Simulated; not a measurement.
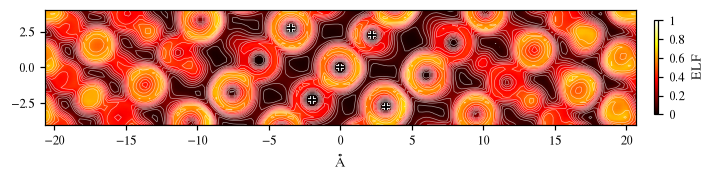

The ELF on a plane through atoms (crosses mark nuclei in the plane).

All numbers below come from DFT PBEsol, scalar-relativistic, plane waves, PAW.

Candidates:
A. GeSb₂Te₄, a = 4.23 Å, b = 4.23 Å, c = 40.41 Å, α = 90.00°, β = 90.00°, γ = 120.00°. Space group R3m; a cell that goes back to a database of computed crystals (as listed there, or changed since), not necessarily the ambient phase.
B. Sn, a = 3.18 Å, b = 5.83 Å, c = 3.18 Å, α = 90.00°, β = 90.00°, γ = 90.00°. Space group Pmmn; computed pressure about −4 GPa in this cell.

Which candidate gave the map?

Candidate A: GeSb₂Te₄ on the (111) plane of the conventional cell, which holds Ge, Sb and Te. Sb–Te (3.01 Å): the ELF peaks at about 0.65 in the valence shell of Te, 1.3 Å from its nucleus, and is about 0.60 at the midpoint. Ge–Te (3.16 Å): the ELF is about 0.35 at the midpoint.

Timing: of two timed runs behind this (PBEsol single point; inputs of 2 to 7 atoms), the shorter took 3.9 s of wall time and the longer 51 s, on 2 threads of AMD EPYC 9R45 (Zen 5). The hosts were shared with other jobs. The program was a development build.
